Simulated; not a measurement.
# Al₂₆N₂₇ (charge −1): field-gradient calculation (part 3 of 3)

The same run, continued: Al₂₆N₂₇ (defect cell, 53 atoms in the cell, total charge −1); DFT, PBE, dispersion d4, plane waves, PAW, spin-polarised; cutoff 420 eV, 3×3×3 k-mesh, Fermi–Dirac smearing of 0.01 eV, collinear spins. The structure derives from an entry of the Crystallography Open Database. The settings are looser than a standard set-up, so the numbers are not reference values.

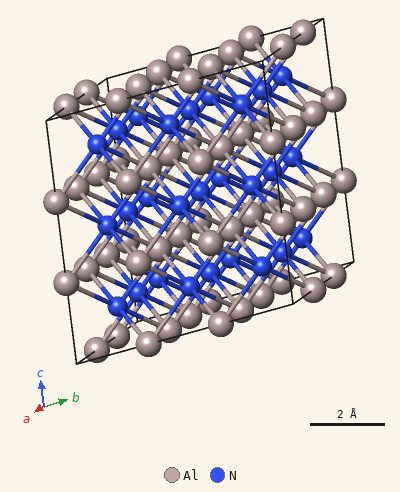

Fig. 1: The input geometry (ball-and-stick view of the cell of the calculation, seen slightly off an axis).

## What the program printed, continued
```
  k-point 0 ↑: bands = ["-6.3682", "-4.3086", "-4.3086", "-4.3086", "-4.2394", "-4.0886", "-4.0886", "-4.0886", "-4.0409", "-3.4859", "-3.4859", "-3.3288", "-3.3288", "-3.3288", "-2.4368", "-2.1700", "-2.1700", "-2.1700", "-2.1415", "-2.0373", "-2.0373", "-2.0373", "-1.3572", "-1.3572", "-1.3572", "-1.3270", "-1.3270", "5.1629", "5.1629", "5.1629", "5.1761", "5.1761", "5.1761", "5.1876", "5.2131", "5.2918", "5.2918", "5.2918", "5.3085", "5.3085", "5.3667", "5.3667", "5.3667", "5.4261", "5.4261", "5.4864", "5.4864", "5.4864", "5.5586", "5.5586", "5.5586", "5.5706", "5.8616", "5.8616", "5.8616", "6.0366", "6.2441", "6.2441", "6.2441", "6.2950", "6.2950", "6.8761", "6.8761", "6.8761", "7.9005", "9.3612", "9.3612", "9.3612", "9.3730", "9.3730", "9.3730", "9.4547", "9.4547", "9.4547", "9.4577", "9.4577", "9.4577", "9.5552", "9.7343", "9.7343", "9.7343", "9.8958", "9.8958", "10.2124", "10.2124", "10.2124", "10.3737", "10.3737", "10.3737", "10.7318", "10.7318", "10.7412", "10.7412", "10.7412", "11.0338", "11.0338", "11.0338", "11.0853", "11.0853", "11.0853", "11.2546", "11.2546", "11.2546", "11.9725", "11.9725", "12.2069", "12.2069", "12.2069", "18.0044", "18.0044", "18.0424", "18.2578", "18.2578", "18.2578", "18.5958", "18.7772", "18.8162", "18.8162", "18.8162", "18.8926", "18.8926", "18.9260", "18.9260", "18.9260", "19.0856", "19.0856", "19.0856", "19.1523", "19.1523", "19.1523", "19.2985", "19.3684", "19.3684", "19.3893", "19.5338", "19.5338", "19.5338", "19.8084", "19.8084", "19.8084", "21.0008", "23.2031", "23.2031", "23.2145", "23.2145", "23.2145", "23.3023", "23.3023", "23.3023", "23.3693", "23.3693", "23.3693", "23.9977", "23.9977", "23.9977", "24.0724", "24.0724", "24.0724", "24.0883", "24.2779", "24.2779", "24.3336"]
  k-point 1 ↑: bands = ["-6.1137", "-5.3176", "-4.4400", "-4.4300", "-4.4300", "-4.1165", "-4.1165", "-3.7968", "-3.4945", "-3.4945", "-3.3217", "-3.0773", "-2.7048", "-2.7048", "-2.5805", "-2.5784", "-2.5784", "-2.1671", "-2.0991", "-2.0346", "-2.0346", "-1.9693", "-1.4546", "-1.4546", "-1.4115", "-1.3071", "-1.3071", "3.4484", "4.4996", "4.5150", "4.5150", "4.5955", "4.5955", "4.6001", "4.7194", "4.7194", "4.8120", "4.8283", "4.8283", "4.9590", "5.1221", "5.1221", "5.2295", "5.4609", "5.4609", "5.6333", "6.2630", "6.2630", "6.2942", "6.5566", "6.5566", "6.5816", "6.6065", "6.6125", "6.6125", "6.9986", "6.9986", "7.0742", "7.0742", "7.2331", "7.5783", "7.6582", "7.6582", "7.7924", "8.4338", "8.4338", "8.5473", "8.8107", "9.0626", "9.1147", "9.1698", "9.1698", "9.2330", "9.2330", "9.2682", "9.2682", "9.4611", "9.4813", "9.4887", "9.4887", "9.7116", "9.7635", "9.7635", "9.9244", "9.9867", "9.9876", "9.9876", "10.0733", "10.0733", "10.4573", "10.4944", "10.5584", "10.5674", "10.5674", "10.6043", "10.6043", "10.7636", "10.7636", "10.8645", "10.8645", "11.0741", "11.1738", "11.2189", "11.2189", "11.8479", "11.8479", "12.0680", "12.0680", "17.9445", "18.0337", "18.0337", "18.3520", "18.3520", "18.5694", "18.7283", "19.0575", "19.0575", "19.1122", "19.3358", "19.4200", "19.4473", "19.4473", "19.7844", "19.7844", "19.8159", "19.8952", "19.8952", "20.0945", "20.1664", "20.1664", "20.1947", "20.2043", "20.3311", "20.3785", "20.3785", "20.6423", "20.6423", "20.7730", "20.8315", "20.8315", "21.1037", "21.2686", "21.2686", "21.7246", "22.4027", "22.4027", "22.5232", "22.5677", "22.5677", "22.6455", "22.8136", "22.8136", "22.9195", "23.0176", "23.0629", "23.0629", "23.4375", "23.4430", "23.4430", "23.5470", "23.5470", "23.6014"]
  k-point 2 ↑: bands = ["-6.0261", "-5.0860", "-4.8723", "-4.7698", "-4.7698", "-4.2600", "-3.3790", "-3.3790", "-3.2796", "-3.2751", "-3.2687", "-3.0014", "-3.0014", "-2.6630", "-2.6630", "-2.6124", "-2.5403", "-2.4609", "-2.3624", "-2.0886", "-2.0886", "-1.8149", "-1.6165", "-1.3948", "-1.3948", "-1.2500", "-1.1333", "3.8928", "3.9166", "4.0116", "4.0116", "4.1726", "4.2074", "4.2074", "4.5141", "4.5982", "4.7937", "4.9865", "5.0096", "5.0096", "5.3664", "5.5175", "5.5175", "5.5797", "5.9572", "6.0067", "6.0067", "6.1518", "6.4460", "6.4460", "6.5473", "6.7397", "6.7822", "6.8088", "7.1142", "7.1142", "7.2068", "7.4754", "7.5170", "7.5170", "7.8132", "7.8132", "7.8397", "8.4305", "8.4305", "8.4427", "8.4974", "8.5391", "8.5644", "8.7568", "8.9753", "8.9753", "9.0111", "9.0650", "9.0650", "9.4418", "9.4521", "9.4521", "9.4977", "9.7930", "9.8292", "9.8292", "9.8648", "9.9056", "9.9056", "9.9123", "9.9869", "9.9982", "9.9982", "10.0869", "10.1235", "10.3524", "10.3557", "10.3557", "10.4172", "10.5139", "10.5139", "10.5665", "10.7660", "10.7660", "11.1613", "11.2972", "11.3186", "11.3186", "11.4254", "11.8417", "11.8417", "12.0459", "17.3190", "17.6370", "19.0957", "19.0957", "19.1905", "19.2220", "19.3792", "19.3792", "19.3885", "19.4280", "19.4990", "19.5124", "19.6630", "19.6819", "19.6819", "19.6947", "19.8932", "19.9930", "19.9930", "20.0958", "20.0958", "20.1796", "20.1909", "20.2421", "20.5750", "20.5750", "20.6121", "20.6619", "21.0680", "21.1131", "21.1805", "21.1863", "21.1863", "21.2363", "21.4147", "21.4147", "21.8978", "22.2694", "22.3764", "22.4338", "22.4338", "22.4565", "22.5024", "22.6011", "22.6011", "22.7120", "22.7201", "22.7201", "22.7845", "22.8044", "22.8543", "22.9161", "22.9161", "23.3178"]
  k-point 3 ↓: bands = ["-5.6933", "-5.4412", "-5.2629", "-4.6425", "-4.4638", "-3.6978", "-3.6967", "-3.5583", "-3.3422", "-3.3024", "-3.0070", "-2.8860", "-2.7126", "-2.6821", "-2.6037", "-2.4795", "-2.3711", "-2.3684", "-2.3682", "-2.0965", "-1.9824", "-1.5008", "-1.4414", "-1.2707", "-1.2646", "-1.0752", "-0.9041", "3.3741", "3.5031", "3.8949", "4.0333", "4.2168", "4.3643", "4.4128", "4.6263", "4.7327", "4.8724", "4.9971", "5.0242", "5.1582", "5.2220", "5.2351", "5.6958", "5.7134", "5.7245", "5.7798", "5.8321", "6.2827", "6.3795", "6.5406", "6.5572", "7.2679", "7.3205", "7.5507", "7.6793", "7.7615", "7.8286", "7.9593", "8.0446", "8.0486", "8.1346", "8.1813", "8.3191", "8.3751", "8.4133", "8.4681", "8.5182", "8.5374", "8.6003", "8.6926", "8.7610", "8.8021", "8.9264", "8.9468", "9.0783", "9.0901", "9.1131", "9.2379", "9.3119", "9.3557", "9.6360", "9.6627", "9.7054", "9.7767", "9.7947", "9.7973", "9.9661", "10.1505", "10.1640", "10.1760", "10.2319", "10.3091", "10.3925", "10.4479", "10.4574", "10.5057", "10.7104", "10.7684", "10.8002", "11.0523", "11.1334", "11.1757", "11.4090", "11.4191", "11.6618", "12.0385", "12.0951", "12.4142", "17.5521", "18.5320", "18.8051", "18.8252", "18.8758", "18.9199", "19.1949", "19.4373", "19.5662", "19.6749", "19.7430", "19.7861", "19.7973", "20.0235", "20.2961", "20.3917", "20.4531", "20.5789", "20.6424", "20.6715", "20.6815", "20.6975", "20.7907", "20.8606", "20.9524", "20.9831", "21.0564", "21.1447", "21.1933", "21.4340", "21.4646", "21.4749", "21.4888", "21.5866", "21.5875", "21.6551", "21.6741", "21.7531", "21.7805", "21.8318", "21.8796", "21.9316", "21.9959", "22.1286", "22.3541", "22.3750", "22.4097", "22.4505", "22.5348", "22.5373", "22.6677", "22.7300", "22.9336", "23.0292"]
--- Löwdin populations: 53 sites ---
  site symbol       q [e]    m [muB]
     0     Al      1.8924    -0.0078
     1     Al      1.8924    -0.0078
     2     Al      1.8924    -0.0078
     3     Al      1.8912    -0.0028
     4     Al      1.8924    -0.0078
     5     Al      1.8924    -0.0078
     6     Al      1.8924    -0.0078
     7     Al      1.8912    -0.0028
     8     Al      1.8924    -0.0078
     9     Al      1.8912    -0.0028
    10     Al      1.8924    -0.0078
    11     Al      1.8912    -0.0028
    12     Al      1.8912    -0.0028
    13     Al      1.9090     0.0019
    14     Al      1.8924    -0.0078
    15     Al      1.9090     0.0019
    16     Al      1.9090     0.0019
    17     Al      1.8924    -0.0078
    18     Al      1.8924    -0.0078
    19     Al      1.8912    -0.0028
    20     Al      1.8924    -0.0078
    21     Al      1.9090     0.0019
    22     Al      1.9090     0.0019
    23     Al      1.8912    -0.0028
    24     Al      1.9090     0.0019
    25     Al      1.8912    -0.0028
    26      N      6.0477     0.0176
    27      N      6.0477     0.0176
    28      N      5.9296     0.2521
    29      N      6.0477     0.0176
    30      N      6.0415     0.0365
    31      N      6.0415     0.0365
    32      N      5.9296     0.2521
    33      N      6.0415     0.0365
    34      N      5.9296     0.2521
    35      N      6.0477     0.0176
    36      N      6.0415     0.0365
    37      N      6.0415     0.0365
    38      N      6.0415     0.0365
    39      N      6.0541    -0.0004
    40      N      6.0415     0.0365
    41      N      6.0415     0.0365
    42      N      6.0415     0.0365
    43      N      6.0477     0.0176
    44      N      5.9296     0.2521
    45      N      6.0415     0.0365
    46      N      5.9296     0.2521
    47      N      6.0415     0.0365
    48      N      6.0415     0.0365
    49      N      6.0477     0.0176
    50      N      5.9296     0.2521
    51      N      6.0477     0.0176
    52      N      6.0477     0.0176
  spilling = 0.010260 (of n_electrons = 214.000000)
```

## File populations.tsv
```
# site	symbol	l	j	q_up	q_dn
# orbitals = lowdin
# n_electrons = 214.000000
# spilling = 0.010260
0	Al	0_3S	-	0.230042	0.231963
0	Al	1_3P	-	0.712231	0.718149
1	Al	0_3S	-	0.230042	0.231963
1	Al	1_3P	-	0.712231	0.718149
2	Al	0_3S	-	0.230042	0.231963
2	Al	1_3P	-	0.712231	0.718149
3	Al	0_3S	-	0.229374	0.230327
3	Al	1_3P	-	0.714854	0.716694
4	Al	0_3S	-	0.230042	0.231963
4	Al	1_3P	-	0.712231	0.718149
5	Al	0_3S	-	0.230042	0.231963
5	Al	1_3P	-	0.712231	0.718149
6	Al	0_3S	-	0.230042	0.231963
6	Al	1_3P	-	0.712231	0.718149
7	Al	0_3S	-	0.229374	0.230327
7	Al	1_3P	-	0.714854	0.716694
8	Al	0_3S	-	0.230042	0.231963
8	Al	1_3P	-	0.712231	0.718149
9	Al	0_3S	-	0.229374	0.230327
9	Al	1_3P	-	0.714854	0.716694
10	Al	0_3S	-	0.230042	0.231963
10	Al	1_3P	-	0.712231	0.718149
11	Al	0_3S	-	0.229374	0.230327
11	Al	1_3P	-	0.714854	0.716694
12	Al	0_3S	-	0.229374	0.230327
12	Al	1_3P	-	0.714854	0.716694
13	Al	0_3S	-	0.232854	0.234392
13	Al	1_3P	-	0.722637	0.719158
14	Al	0_3S	-	0.230042	0.231963
14	Al	1_3P	-	0.712231	0.718149
15	Al	0_3S	-	0.232854	0.234392
15	Al	1_3P	-	0.722637	0.719158
16	Al	0_3S	-	0.232854	0.234392
16	Al	1_3P	-	0.722637	0.719158
17	Al	0_3S	-	0.230042	0.231963
17	Al	1_3P	-	0.712231	0.718149
18	Al	0_3S	-	0.230042	0.231963
18	Al	1_3P	-	0.712231	0.718149
19	Al	0_3S	-	0.229374	0.230327
19	Al	1_3P	-	0.714854	0.716694
20	Al	0_3S	-	0.230042	0.231963
20	Al	1_3P	-	0.712231	0.718149
21	Al	0_3S	-	0.232854	0.234392
21	Al	1_3P	-	0.722637	0.719158
22	Al	0_3S	-	0.232854	0.234392
22	Al	1_3P	-	0.722637	0.719158
23	Al	0_3S	-	0.229374	0.230327
23	Al	1_3P	-	0.714854	0.716694
24	Al	0_3S	-	0.232854	0.234392
24	Al	1_3P	-	0.722637	0.719158
25	Al	0_3S	-	0.229374	0.230327
25	Al	1_3P	-	0.714854	0.716694
26	N	0_2S	-	0.691866	0.692090
26	N	1_2P	-	2.340809	2.322937
27	N	0_2S	-	0.691866	0.692090
27	N	1_2P	-	2.340809	2.322937
28	N	0_2S	-	0.715567	0.706961
28	N	1_2P	-	2.375307	2.131816
29	N	0_2S	-	0.691866	0.692090
29	N	1_2P	-	2.340809	2.322937
30	N	0_2S	-	0.693024	0.692488
30	N	1_2P	-	2.345969	2.309999
31	N	0_2S	-	0.693024	0.692488
31	N	1_2P	-	2.345969	2.309999
32	N	0_2S	-	0.715567	0.706961
32	N	1_2P	-	2.375307	2.131816
33	N	0_2S	-	0.693024	0.692488
33	N	1_2P	-	2.345969	2.309999
34	N	0_2S	-	0.715567	0.706961
34	N	1_2P	-	2.375307	2.131816
35	N	0_2S	-	0.691866	0.692090
35	N	1_2P	-	2.340809	2.322937
36	N	0_2S	-	0.693024	0.692488
36	N	1_2P	-	2.345969	2.309999
37	N	0_2S	-	0.693024	0.692488
37	N	1_2P	-	2.345969	2.309999
38	N	0_2S	-	0.693024	0.692488
38	N	1_2P	-	2.345969	2.309999
39	N	0_2S	-	0.690640	0.691054
39	N	1_2P	-	2.336218	2.336220
40	N	0_2S	-	0.693024	0.692488
40	N	1_2P	-	2.345969	2.309999
41	N	0_2S	-	0.693024	0.692488
41	N	1_2P	-	2.345969	2.309999
42	N	0_2S	-	0.693024	0.692488
42	N	1_2P	-	2.345969	2.309999
43	N	0_2S	-	0.691866	0.692090
43	N	1_2P	-	2.340809	2.322937
44	N	0_2S	-	0.715567	0.706961
44	N	1_2P	-	2.375307	2.131816
45	N	0_2S	-	0.693024	0.692488
45	N	1_2P	-	2.345969	2.309999
46	N	0_2S	-	0.715567	0.706961
46	N	1_2P	-	2.375307	2.131816
47	N	0_2S	-	0.693024	0.692488
47	N	1_2P	-	2.345969	2.309999
48	N	0_2S	-	0.693024	0.692488
48	N	1_2P	-	2.345969	2.309999
49	N	0_2S	-	0.691866	0.692090
49	N	1_2P	-	2.340809	2.322937
50	N	0_2S	-	0.715567	0.706961
50	N	1_2P	-	2.375307	2.131816
51	N	0_2S	-	0.691866	0.692090
51	N	1_2P	-	2.340809	2.322937
52	N	0_2S	-	0.691866	0.692090
52	N	1_2P	-	2.340809	2.322937
```

## Results in brief

| quantity | value |
| --- | --- |
| outcome | converged |
| electrons treated | 214 |
| free energy | −24405.1217 eV |
| Fermi energy | 12.247 eV |
| net moment of the cell | 2.00 μB |
| integrated absolute moment | 2.11 μB |
| pressure | 17.52 GPa |
| field gradient V_zz (10²¹ V/m²) | Al 0.45, Al 0.45, Al 0.45, Al −0.0172, Al 0.45, Al 0.45, Al 0.45, Al −0.0172 (the first 8 of 53 sites) |
| largest force (length of the vector) | 1.995 eV/Å |
| hardware | 1 thread of Intel Xeon @ 2.90GHz (Ice Lake), 64 GiB of memory available, shared host |
| wall time | 94 s |
| peak memory | 1.3 GiB |

## Remarks

Settings noted for this run: hamiltonian.dispersion = "d4", scf.convergence.dr2_threshold = 0.0001. These settings are looser than, or depart from, a standard set-up, so the numbers are not reference values for this system. Warnings of the run: the SCF threshold is loose for the printed forces; the SCF threshold is looser than advised for the printed stress.
